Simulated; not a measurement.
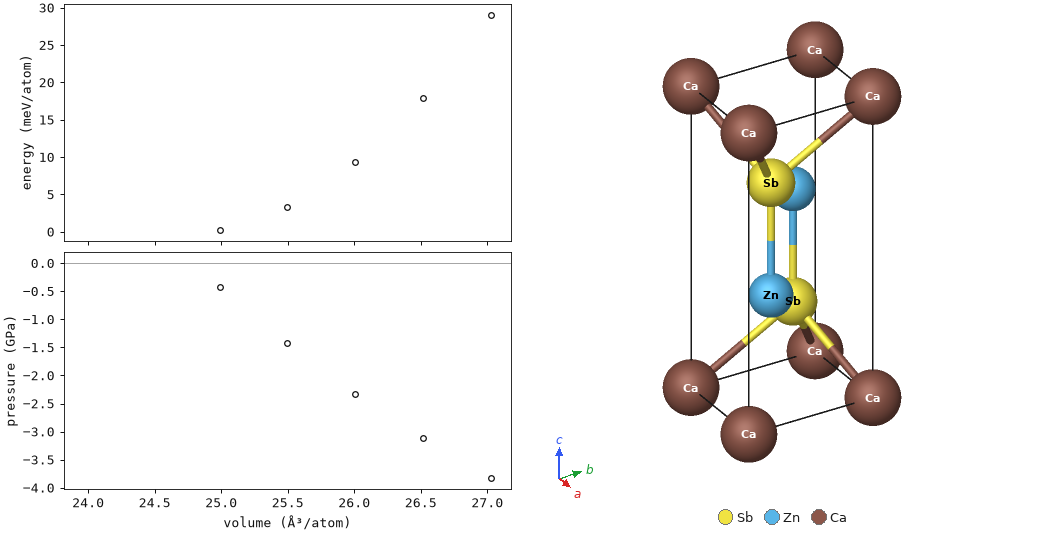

Plotted: energy and pressure against volume for CaZn₂Sb₂, space group P-3m1 (No. 164). The conventional cell is drawn beside the plot.

Cell as given: a = 4.441 Å, b = 4.441 Å, c = 7.464 Å, α = 90.00°, β = 90.00°, γ = 120.00°; 5 atoms.

Method: plane-wave DFT, no spin polarisation; energies at scaled volumes of the given cell, shape and fractions fixed, counted from the fit's minimum, third-order Birch-Murnaghan fit. Level: PBEsol.

- k mesh: 7×7×4
- occupations: Fermi–Dirac
- smearing width: 0.05 eV
- potentials: built-in PAW
- wave cutoff: 420 eV
- density cutoff: 1680 eV

The points at volume 23.97 Å³/atom and 24.48 Å³/atom are left out of the plot. What values does the calculation give there?

```csv
volume (Å³/atom),energy (meV/atom),pressure (GPa)
23.97,4.77,1.93
24.48,0.65,0.68
```

Note: shape and atomic fractions are frozen while scaling, which makes layered, chain and framework solids too stiff.

Cost: a run of the PBEsol equation of state behind this (5 atoms in its input) took 54 s on one thread of Intel Xeon at 2.3 GHz. The host was shared, so the time is rough. The program was a development build.
